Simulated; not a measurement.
System: ZrPbO₃, space group Pm-3m (No. 221).

Input of the run:
```
crystal:
  lattice:
    - [4.1412851187, 0.0, 0.0]
    - [0.0, 4.1412851187, 0.0]
    - [0.0, 0.0, 4.1412851187]
  atoms:
    - { symbol: Zr, position: [0.0, 0.0, 0.0] }
    - { symbol: Pb, position: [0.5, 0.5, 0.5] }
    - { symbol: O, position: [0.5, 0.0, 0.0] }
    - { symbol: O, position: [0.0, 0.0, 0.5] }
    - { symbol: O, position: [0.0, 0.5, 0.0] }
kpoints:
  mp_grid: { grid: [6, 6, 6] }
hamiltonian:
  xc: pbesol
scf:
  occupations: { method: fixed }
phonons:
  method: dfpt
  dielectric: true
  qpoints: [[0, 0, 0]]
  rigid_motions: translations
```

Launched with:
```bash
dft run input.yaml --threads 4 --pin off --max-ram 6451MiB --backend cpu --events-out ev --progress --plain --runs-dir out
```

Method: perturbation theory at the zone centre of a relaxed insulator, optical modes (intensities summed over a level), dielectric tensors and Born charges, a negative frequency is imaginary, spin-unpolarised plane waves. Level: PBEsol, no spin-orbit coupling.

periodic directions 3; potentials PAW; wave cutoff 420 eV; k mesh 6×6×6.

Predict the infrared spectrum of the zone-centre phonons.

Three modes are imaginary, the softest at 134.8i cm⁻¹, so the structure is dynamically unstable. The strongest infrared line is at 550.0 cm⁻¹, followed by 153.7 (48 % of it).

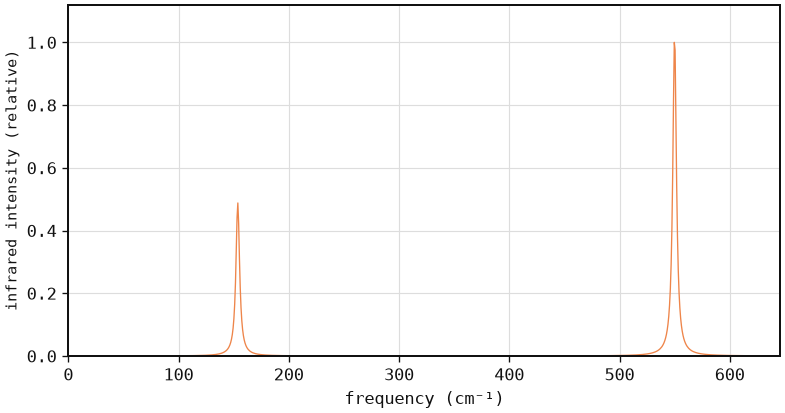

Lines are broadened by Lorentzians of 4 cm⁻¹ full width; the spectrum is scaled to its strongest line. These are zero-field (TO) frequencies; inactive modes don't show. Modes with imaginary frequency are left out of the spectrum.

Caveats: response not fully shown to be converged on the k mesh.

The PBEsol phonon run behind this needed 33 s of wall time on 4 threads of Arm Neoverse V2, with a peak memory of 0.98 GiB. The host was shared, and the program was a development build.
